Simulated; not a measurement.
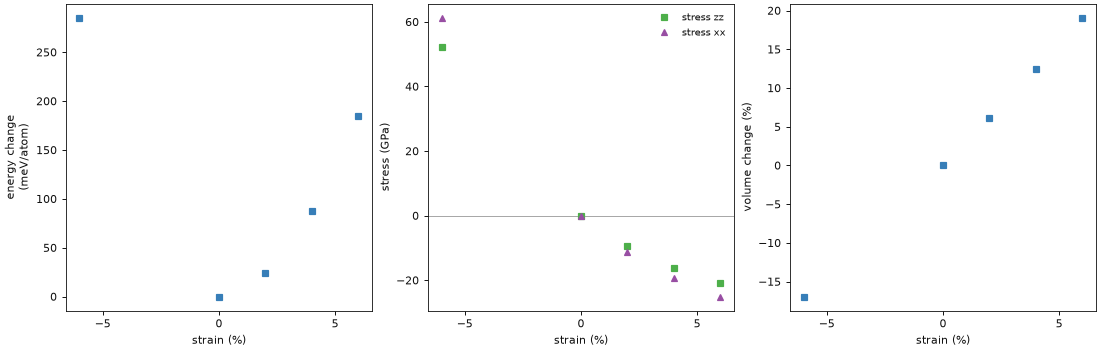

The figure shows the energy change, stress zz, volume change and stress xx against strain for SiNi₂, space group P6_3/mmc (No. 194).

Cell as given: a = 3.912 Å, b = 3.912 Å, c = 4.991 Å, α = 90.00°, β = 90.00°, γ = 120.00°; 6 atoms.

Method: energy, stress and cell of a relaxed crystal along a series of strains, atoms and what the cell freedom names relaxed within the symmetry; stress is positive in compression; plane waves with PAW datasets, Γ-centred k mesh; energies extrapolated to zero smearing. Level: PBE, no spin polarisation.

```
       setting                          value
   wave cutoff                         420 eV
        k mesh                        12×12×8
   occupations                       Gaussian
smearing width                         0.1 eV
   strain kind                      isotropic
  cell freedom  cell held, all vectors scaled
```

The stress yy equals the stress xx.

The points at strain −4 % and −2 % are left out of the plot. What values does the calculation give there?

| strain (%) | energy change (meV/atom) | stress zz (GPa) | volume change (%) | stress xx (GPa) |
| --- | --- | --- | --- | --- |
| −4 | 117 | 29.68 | −11.53 | 35.06 |
| −2 | 27 | 12.68 | −5.88 | 15.06 |

Caveats: no spin polarisation, a magnetic state may lie lower.

Timing: 7 timed runs behind this (PBE single point; inputs of 6 atoms) took 14 to 21 s of wall time each (median 16 s), on one thread of AMD EPYC 7R43 (Zen 3) or Intel Xeon Platinum 8259CL (Skylake/Cascade Lake). Launch command: `dft run input.yaml --threads 1 --pin off --max-ram 2560MiB --backend cpu --events-out ev --progress --plain --runs-dir out`. The hosts were shared with other jobs. The program was a development build.
